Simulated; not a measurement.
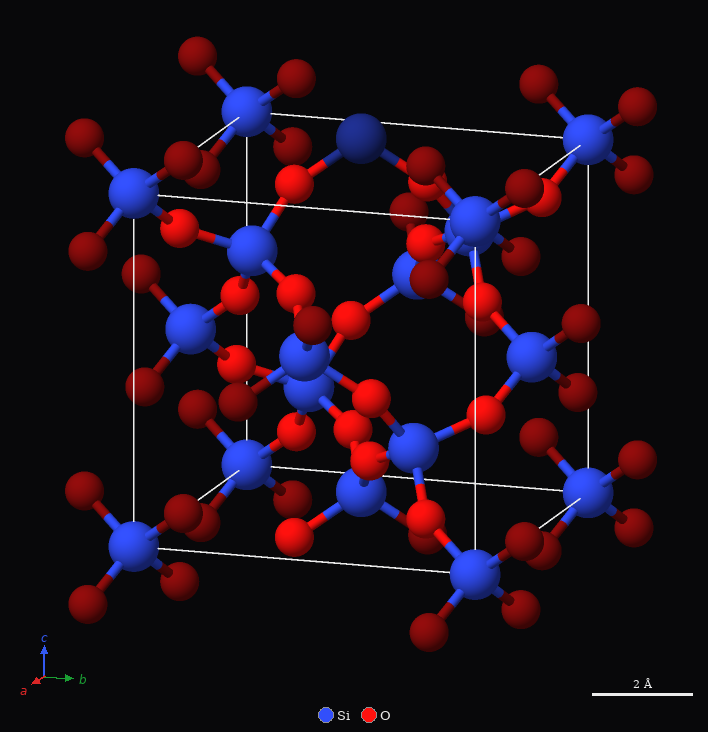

We look at a ball-and-stick model of the crystal slightly off an axis. One unit cell is framed, with atoms on its boundary repeated. Atoms just outside the outline that bond to atoms inside are added, in fainter colours.

The box has a = 7.09 Å, b = 7.22 Å, c = 7.30 Å, α = 90.00°, β = 90.00°, γ = 90.00°.

Connected in the drawing: O–Si up to 2.05 Å (cut-off distances).

The composition is SiO2.

What lies around O?

Answer. Each O has two Si in a bent arrangement at about 1.6 Å.

Give the coordination environment of Si.

Answer. Each Si has four O in a tetrahedral arrangement at about 1.6 Å.

How far does the bonding extend?

Answer. The bonds build a three-dimensional framework.

Provenance: a structure as deposited in the Crystallography Open Database. The atoms were relaxed in a fixed cell with the program, DFT, PBE, plane-wave PAW, scalar-relativistic, frozen cores.

The run behind this (24 atoms in its input) took 3.2 min (wall time) on one thread of Intel Xeon Platinum 8488C (Sapphire Rapids), with a peak memory of 0.72 GiB. The host was shared, and the program was a development build.
